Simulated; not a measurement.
# Energy of InGa₃N₄ along a shift of atoms along one path

System: InGa₃N₄ (P3m1, 8 atoms in the cell).
Method: DFT PBEsol, scalar-relativistic, plane waves, PAW, no spin polarisation.

The 8 runs differ only in the geometry, by a shift of atoms along one path in a fixed cell. The shift s is measured from run 5: Ga2 moves along the Cartesian direction (0.00, 0.00, 1.00), and In1, Ga3, Ga4, N5, N6, N7 and N8 with it in fixed proportion. The structure derives from a Materials Project entry.

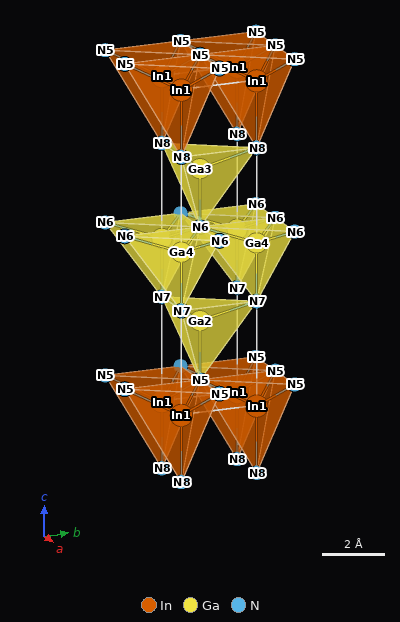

Figure 1. The structure of run 5 (polyhedral view of the cell of the calculation, seen slightly off an axis; polyhedra are completed across the faces of the cell; atoms are numbered from 1 in the order of the input). An atom can appear more than once, as a periodic image.

### Input of run 5
```yaml
crystal:
  lattice:
    - [3.2639862976, 0.0, 0.0]
    - [-1.6319931488, 2.8266950513, 0.0]
    - [0.0, 0.0, 10.7134442917]
  atoms:
    - { symbol: In, position: [0.0, 0.0, 0.9974545242] }
    - { symbol: Ga, position: [0.6666666667, 0.3333333333, 0.2649651925] }
    - { symbol: Ga, position: [0.6666666667, 0.3333333333, 0.7324742157] }
    - { symbol: Ga, position: [0.0, 0.0, 0.4993032108] }
    - { symbol: "N", position: [0.6666666667, 0.3333333333, 0.0828532258] }
    - { symbol: "N", position: [0.6666666667, 0.3333333333, 0.55299878] }
    - { symbol: "N", position: [0.0, 0.0, 0.3196006265] }
    - { symbol: "N", position: [0.0, 0.0, 0.7918433838] }
basis:
  ecutwfc: 420
kpoints:
  mp_grid: { grid: [12, 12, 4] }
hamiltonian:
  xc: pbesol
scf:
  occupations: { method: gaussian, width: 0.05 }
output:
  forces: true
  stress: true
  eigenvalues: true
```

Command:
```bash
dft run input.yaml --threads 2 --pin off --max-ram 5120MiB --backend cpu --events-out ev --progress --plain --runs-dir out
```

Run 3 differs from it as follows:
```diff
-    - { symbol: In, position: [0.0, 0.0, 0.9974545242] }
-    - { symbol: Ga, position: [0.6666666667, 0.3333333333, 0.2649651925] }
-    - { symbol: Ga, position: [0.6666666667, 0.3333333333, 0.7324742157] }
-    - { symbol: Ga, position: [0.0, 0.0, 0.4993032108] }
-    - { symbol: "N", position: [0.6666666667, 0.3333333333, 0.0828532258] }
-    - { symbol: "N", position: [0.6666666667, 0.3333333333, 0.55299878] }
-    - { symbol: "N", position: [0.0, 0.0, 0.3196006265] }
-    - { symbol: "N", position: [0.0, 0.0, 0.7918433838] }
+    - { symbol: In, position: [0.0, 0.0, 0.9982645384] }
+    - { symbol: Ga, position: [0.6666666667, 0.3333333333, 0.2537643129] }
+    - { symbol: Ga, position: [0.6666666667, 0.3333333333, 0.7435581105] }
+    - { symbol: Ga, position: [0.0, 0.0, 0.497799796] }
+    - { symbol: "N", position: [0.6666666667, 0.3333333333, 0.0768210294] }
+    - { symbol: "N", position: [0.6666666667, 0.3333333333, 0.5592015328] }
+    - { symbol: "N", position: [0.0, 0.0, 0.3138151007] }
+    - { symbol: "N", position: [0.0, 0.0, 0.79888442] }
```

### Results, with one run withheld

```tsv
run	shift s of Ga2 (Å)	free energy per atom, from the lowest run given (meV)	pressure (GPa)	gap on the mesh (eV)	force along the path (eV/Å)
1	−0.1800	24.64	1.06	0.82	3.527
2	−0.1500	13.10	0.68	0.82	2.630
3	−0.1200	?	?	?	?
4	−0.0300	0.00	−0.07	0.61	−0.858
5	0.0000	4.81	−0.07	0.52	−1.707
6	0.0300	12.79	0.00	0.43	−2.549
7	0.0450	17.97	0.07	0.38	−2.968
8	0.0600	23.92	0.15	0.33	−3.385
```

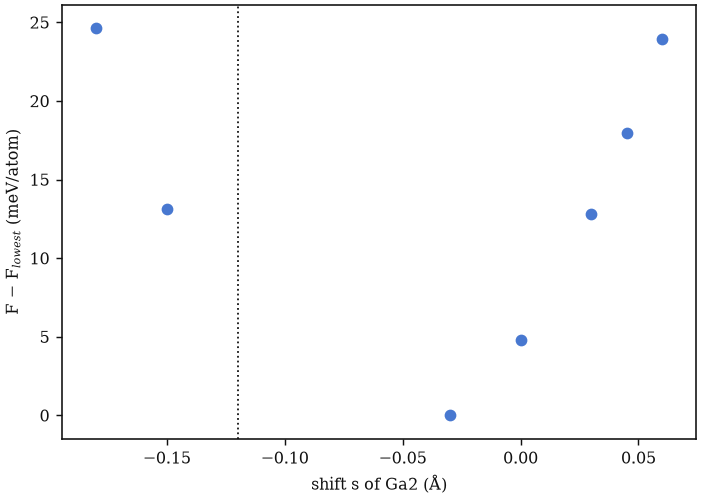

Figure 2. Free energy per atom of the runs given; the dotted line marks run 3.

Estimate the energy of run 3 from the others.

A cubic polynomial in the coordinate, fitted to the 7 runs given, misses them by at most 0.01 meV per atom. With x = s + 0.0321, it reads F = −0.22184 + 99.827 x + 1781 x² − 205.93 x³ (meV per atom). At run 3 it gives 4.90 meV per atom, and the run itself gives 4.90. The slope of the fit gives a force −dF/ds of 1.744 eV/Å along the path (summed over the atoms that move), and the printed forces give 1.743 eV/Å. The fit has its minimum at s = −0.0600 Å. The gap on the mesh lies between 0.33 eV (run 8) and 0.82 eV (run 2); run 3 has 0.80 eV. These are gaps of this functional on this mesh, which can miss the band edges; they aren't the measured gap.

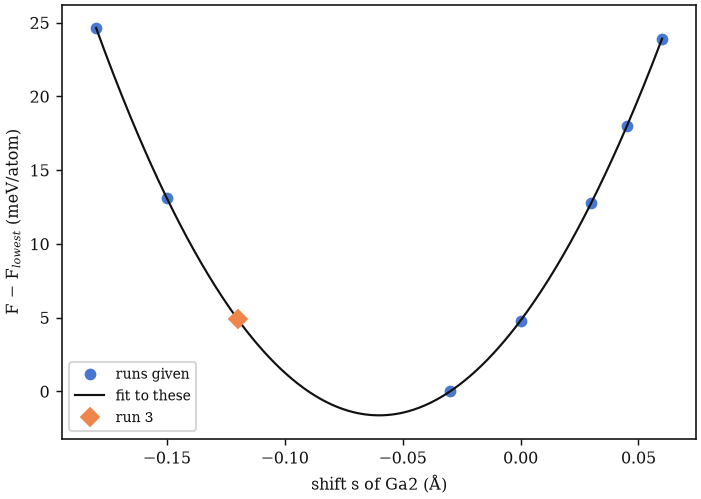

Figure 3. The fit and the withheld run.

### Output, shortened to warnings, some set-up lines, iterations and results (run 3)
```
Basis set: ecut = 420 eV, 1955 PW (Γ), exchange–correlation on 48×48×144 points (8 copies of the dense FFT grid, shifted against one another)
Symmetry: 6 space group operations
k-points: 69 of 576 (time reversal used)
Initial density: superposition of atomic densities (neutral atoms: chi_scale 0, normalization atom), corrected by the library's trained network
[...]
SCF iter   1: F=—  HF=-18271.953167 eV  |F-HF|=—  |Δ(HF+E_count)|=         —  Δρ=1.32e-2  dr2=1.76e-1  ethr=1.77e-3  ⟨swp⟩=6.4  Hψ=11517  notcnv=0  defer=6
SCF iter   2: F=—  HF=-18271.911229 eV  |F-HF|=—  |Δ(HF+E_count)|=   4.19e-2  Δρ=4.90e-3  dr2=2.88e-2  ethr=2.44e-4  ⟨swp⟩=2.1  Hψ=4081  notcnv=0  defer=242
SCF iter   3: F=—  HF=-18271.904216 eV  |F-HF|=—  |Δ(HF+E_count)|=   7.01e-3  Δρ=1.01e-3  dr2=8.42e-4  ethr=3.99e-5  ⟨swp⟩=2.0  Hψ=3928  notcnv=0  defer=173
SCF iter   4: F=—  HF=-18271.904059 eV  |F-HF|=—  |Δ(HF+E_count)|=   1.56e-4  Δρ=4.34e-4  dr2=2.36e-4  ethr=1.17e-6  ⟨swp⟩=2.0  Hψ=4498  notcnv=0  defer=173
SCF iter   5: F=—  HF=-18271.904002 eV  |F-HF|=—  |Δ(HF+E_count)|=   5.73e-5  Δρ=1.11e-4  dr2=1.44e-5  ethr=3.28e-7  ⟨swp⟩=2.0  Hψ=5046  notcnv=0  defer=173
SCF iter   6: F=—  HF=-18271.903980 eV  |F-HF|=—  |Δ(HF+E_count)|=   2.25e-5  Δρ=3.75e-5  dr2=1.45e-6  ethr=2.01e-8  ⟨swp⟩=2.4  Hψ=5253  notcnv=0  defer=173
SCF iter   7: F=-18271.903979 eV  HF=-18271.903980 eV  |F-HF|=3.82e-8  |Δ(HF+E_count)|=   1.30e-7  Δρ=7.43e-6  dr2=4.94e-8  ethr=1.39e-10  ⟨swp⟩=8.3  Hψ=15061  notcnv=0
SCF 1 converged in 7 iterations: F = -18271.903979 eV  dr2 = 4.94e-8
SCF converged after 7 iterations
Free energy (F): -18271.903979 eV
Harris-Foulkes:  -18271.903980 eV  (|F-HF|=3.82e-8)
Internal energy: -18271.903979 eV  (E = F + TS)
E sigma→0 (E₀):  -18271.903979 eV
Fermi energy:    10.193880 eV
--- Per-component energies (eV) ---
  E_band       = -22.029360
  E_kinetic    = 1113.387669
  E_local      = -7176.054822  (includes V_loc(G=0)·N_el)
  E_nonlocal   = 1843.268929
  E_hartree    = 3206.360762
  E_xc         = -654.603133
  E_vxc        = -575.793636  (∫ρ·V_xc dr)
  E_paw        = -10438.302114  (= ΣΔE_a)
  E_vpaw       = -1639.557586  (= ΣTr[D̂ρ^β])
  E_aug_tail   = 0.000208  (compensation charges beyond the density's cutoff)
  E_ewald      = -6168.898710
  E_core_change = 2.937231  (= ΣΔE_core)
  E_smearing   = -0.000000  (= −TS)
  E_closure    = 0.000000  (closes the sum)
  Σ components = -18271.903979   (vs F -18271.903979, Δ=0.00e0)
--- Forces (eV/Å), atoms counted from 1 ---
  atom   1  In    -0.00000000     0.00000000    -0.05911740
  atom   2  Ga     0.00000000     0.00000000     0.79680091
  atom   3  Ga     0.00000000     0.00000000    -0.73186252
  atom   4  Ga     0.00000000     0.00000000     0.12590270
  atom   5  N     -0.00000000    -0.00000000     0.05482144
  atom   6  N      0.00000000    -0.00000000    -0.10993847
  atom   7  N      0.00000000     0.00000000     0.05445348
  atom   8  N      0.00000000     0.00000000    -0.13103899
  max |Σ_I F_I| component: 2.12e-5 eV/Å
--- Stress (GPa, compression-positive) ---
        0.355231       0.000000       0.000000
        0.000000       0.355231       0.000000
        0.000000       0.000000       0.422837
  P = ⅓ Tr σ = 0.3778 GPa (3.778 kbar)
```

Run times: 8 timed runs behind this (PBEsol single point; inputs of 8 atoms) needed 11 to 14 s of wall time each (median 12 s), on 2 threads of Arm Neoverse V2. The hosts were shared, so the times are rough. The program was a development build.
